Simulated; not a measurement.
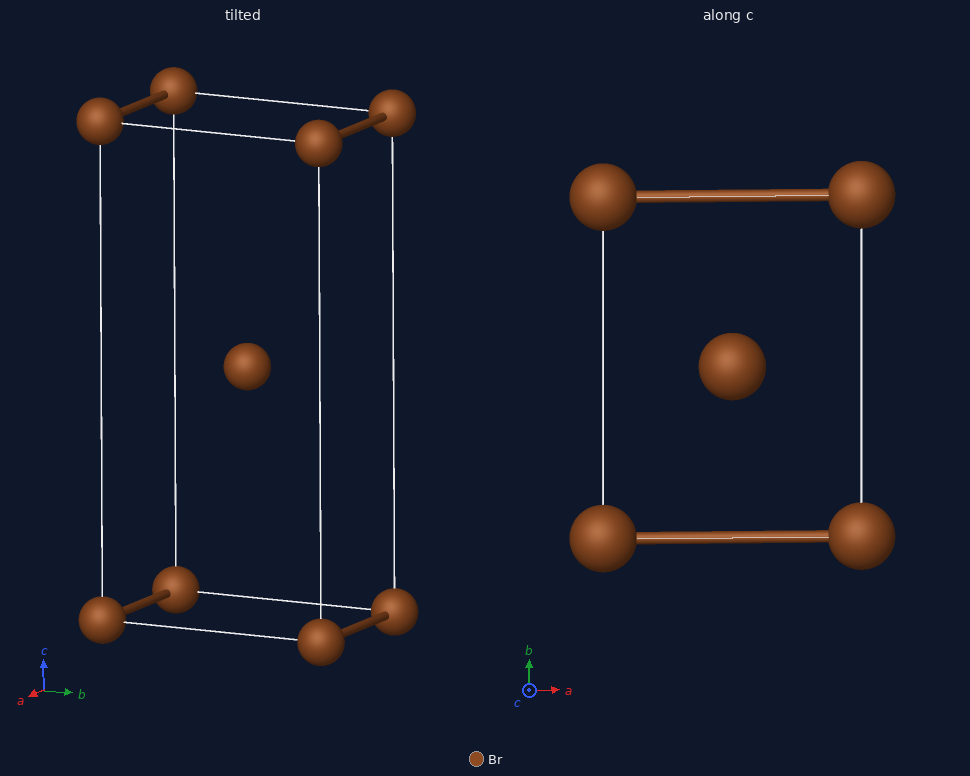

A ball-and-stick rendering, viewed slightly off an axis and along the c axis. Lines trace the edges of the drawn cell (a repeat of the simulation cell).

The bonds drawn are Br–Br up to 2.78 Å (cut-off distances).

> How many atoms are there in one cell?

2 (bromine), counting shared atoms by their share.

> In how many dimensions do the bonds extend?

The bonds build Br chains along [100].

Its origin is a structure listed in the Materials Project. The cell was then strained or its atoms displaced on purpose. An electronic-structure calculation with the program was run on it.

The PBE single point behind this took 20 s (wall time) on one thread (processor not recorded). The program was a development build.
